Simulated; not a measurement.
**Energy of BN along a shift of atoms along one path**

System: BN (Imm2, 2 atoms in the cell).
Method: DFT r2SCAN, scalar-relativistic, plane waves, PAW, no spin polarisation.

The 6 runs differ only in the geometry, by a shift of atoms along one path in a fixed cell. The shift s is measured from run 4: B1 moves along the Cartesian direction (0.00, 0.00, −1.00). The structure derives from a Materials Project entry.

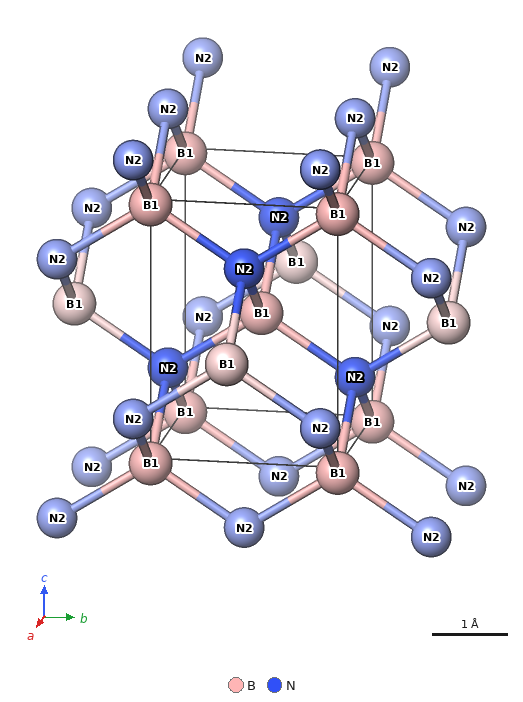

Figure 1. The structure of run 4 (ball-and-stick view of the cell 2 times as large as that of the calculation, set on its symmetry axes, seen slightly off an axis; neighbours outside the cell are drawn fainter; atoms are numbered from 1 in the order of the input). An atom can appear more than once, as a periodic image.

**Input of run 4**
```yaml
crystal:
  lattice:
    - [0.0, 1.8048137558, 1.8048137558]
    - [1.8048137558, 0.0, 1.8048137558]
    - [1.8048137558, 1.8048137558, 0.0]
  atoms:
    - { symbol: B, position: [0.0207777672, 0.0207777672, -0.0207777672] }
    - { symbol: "N", position: [0.75, 0.75, 0.75] }
basis:
  ecutwfc: 500
kpoints:
  mp_grid: { grid: [12, 12, 12] }
hamiltonian:
  xc: r2scan
scf:
  occupations: { method: gaussian, width: 0.05 }
output:
  forces: true
  stress: true
  eigenvalues: true
```

Command:
```bash
dft run input.yaml --threads 1 --pin off --max-ram 2560MiB --backend cpu --events-out ev --progress --plain --runs-dir out
```

Lattice vectors (Å) and fractional positions of run 4:
```
   0.000000    1.804814    1.804814
   1.804814    0.000000    1.804814
   1.804814    1.804814    0.000000
B   0.020778  0.020778 -0.020778
N   0.750000  0.750000  0.750000
```

Run 2 differs from it as follows:
```diff
-    - { symbol: B, position: [0.0207777672, 0.0207777672, -0.0207777672] }
+    - { symbol: B, position: [0.0519444179, 0.0519444179, -0.0519444179] }
```

**Results, with one run withheld**

```tsv
run	shift s of B1 (Å)	free energy per atom, from the lowest run given (meV)	pressure (GPa)	gap on the mesh (eV)	force along the path (eV/Å)
1	−0.1500	284.36	14.67	3.08	4.919
2	−0.1125	?	?	?	?
3	−0.0375	67.73	3.81	3.97	2.677
4	0.0000	25.59	1.72	4.30	1.812
5	0.0375	0.00	0.46	4.65	0.914
6	0.2250	125.66	6.69	3.65	−3.493
```

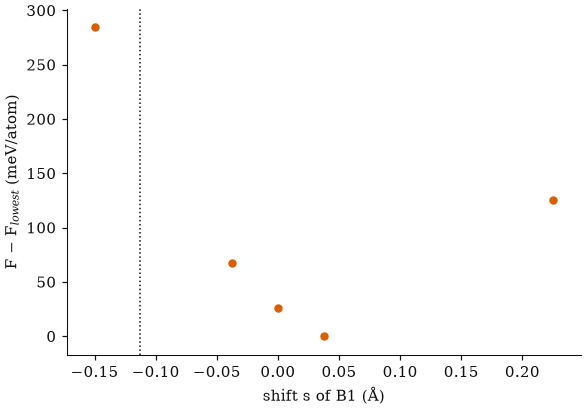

Figure 2. Free energy per atom of the runs given; the dotted line marks run 2.

Fit the runs given and predict run 2.

A cubic polynomial in the coordinate, fitted to the 5 runs given, misses them by at most 0.19 meV per atom. With x = s − 0.0150, it reads F = 13.493 − 733.65 x + 5738.1 x² + 1424 x³ (meV per atom). At run 2 it gives 197.36 meV per atom, and the run itself gives 198.32. The slope of the fit gives a force −dF/ds of 4.255 eV/Å along the path (summed over the atoms that move), and the printed forces give 4.245 eV/Å. The fit has its minimum at s = 0.0775 Å. The gap on the mesh lies between 3.08 eV (run 1) and 4.65 eV (run 5); run 2 has 3.35 eV. These are gaps of this functional on this mesh, which can miss the band edges; they aren't the measured gap.

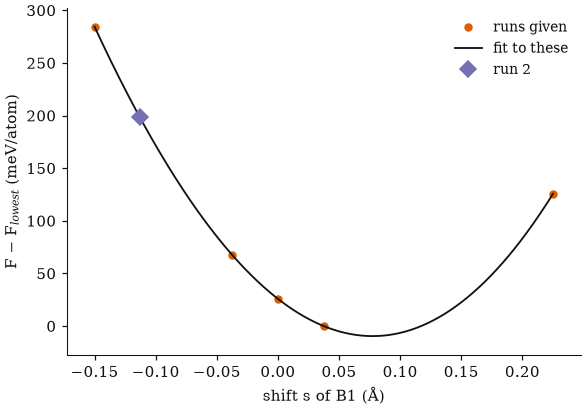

Figure 3. The fit and the withheld run.

**Output, shortened to warnings, some set-up lines, iterations and results (run 2)**
```
Basis set: ecut = 500 eV, 307 PW (Γ), exchange–correlation on 80×80×80 points (64 copies of the dense FFT grid, shifted against one another)
Symmetry: 4 space group operations
k-points: 280 of 1728 (time reversal used)
Initial density: superposition of atomic densities (neutral atoms: chi_scale 0, normalization atom), corrected by the library's trained network
[...]
SCF iter   1: F=—  HF=-543.504376 eV  |F-HF|=—  |Δ(HF+E_count)|=         —  Δρ=1.24e-2  dr2=1.39e-2  dr2_τ=3.43e-1  ethr=1.77e-3  ⟨swp⟩=4.6  Hψ=14844  notcnv=0
SCF iter   2: F=—  HF=-543.592457 eV  |F-HF|=—  |Δ(HF+E_count)|=   8.81e-2  Δρ=6.71e-3  dr2=1.92e-3  dr2_τ=2.71e-4  ethr=1.74e-4  ⟨swp⟩=2.0  Hψ=6720  notcnv=0
SCF iter   3: F=—  HF=-543.592795 eV  |F-HF|=—  |Δ(HF+E_count)|=   3.37e-4  Δρ=1.79e-3  dr2=1.35e-4  dr2_τ=3.15e-5  ethr=2.40e-5  ⟨swp⟩=1.3  Hψ=2415  notcnv=0
SCF iter   4: F=—  HF=-543.592821 eV  |F-HF|=—  |Δ(HF+E_count)|=   2.61e-5  Δρ=1.48e-4  dr2=1.25e-6  dr2_τ=1.84e-7  ethr=1.69e-6  ⟨swp⟩=1.6  Hψ=2742  notcnv=0
SCF iter   5: F=—  HF=-543.592822 eV  |F-HF|=—  |Δ(HF+E_count)|=   1.18e-6  Δρ=5.00e-5  dr2=2.22e-7  dr2_τ=1.13e-8  ethr=1.57e-8  ⟨swp⟩=2.3  Hψ=3273  notcnv=0
SCF iter   6: F=-543.592822 eV  HF=-543.592822 eV  |F-HF|=6.85e-10  |Δ(HF+E_count)|=   2.46e-8  Δρ=6.57e-6  dr2=1.39e-9  dr2_τ=5.19e-10  ethr=1.25e-9  ⟨swp⟩=5.0  Hψ=11204  …
SCF 1 converged in 6 iterations: F = -543.592822 eV  dr2 = 1.39e-9
SCF converged after 6 iterations
Free energy (F): -543.592822 eV
Harris-Foulkes:  -543.592822 eV  (|F-HF|=6.85e-10)
Internal energy: -543.592822 eV  (E = F + TS)
E sigma→0 (E₀):  -543.592822 eV
Fermi energy:    13.973962 eV
--- Per-component energies (eV) ---
  E_band       = 22.099475
  E_kinetic    = 186.809432
  E_local      = -177.271083  (includes V_loc(G=0)·N_el)
  E_nonlocal   = 56.360908
  E_hartree    = 50.237847
  E_xc         = -92.424547
  E_vxc        = -127.954154  (∫ρ·V_xc dr)
  E_paw        = -209.649004  (= ΣΔE_a)
  E_vpaw       = -23.349466  (= ΣTr[D̂ρ^β])
  E_aug_tail   = 0.000017  (compensation charges beyond the density's cutoff)
  E_vtau       = 7.028254  (kinetic-family band-sum trace: ∫τ·v_τ [+ j·A + Jᵃ·Aᵃ] dr)
  E_ewald      = -357.608386
  E_core_change = -0.048007  (= ΣΔE_core)
  E_smearing   = -0.000000  (= −TS)
  E_closure    = -0.000000  (closes the sum)
  Σ components = -543.592822   (vs F -543.592822, Δ=0.00e0)
--- Forces (eV/Å), atoms counted from 1 ---
  atom   1  B     -0.00000000    -0.00000000    -4.24530914
  atom   2  N      0.00000000     0.00000000     4.24529839
  max |Σ_I F_I| component: 1.07e-5 eV/Å
--- Stress (GPa, compression-positive) ---
       11.759575      -2.533019       0.000000
       -2.533019      11.759575       0.000000
        0.000000       0.000000       7.470125
  P = ⅓ Tr σ = 10.3298 GPa (103.298 kbar)
```

Time and hardware: 6 timed runs behind this (r2SCAN single point; inputs of 2 atoms) took 2.5 to 2.6 s of wall time each (median 2.6 s), on one thread of Intel Xeon 6975P-C (Granite Rapids). The hosts were shared, so the times are rough. The program was a development build.
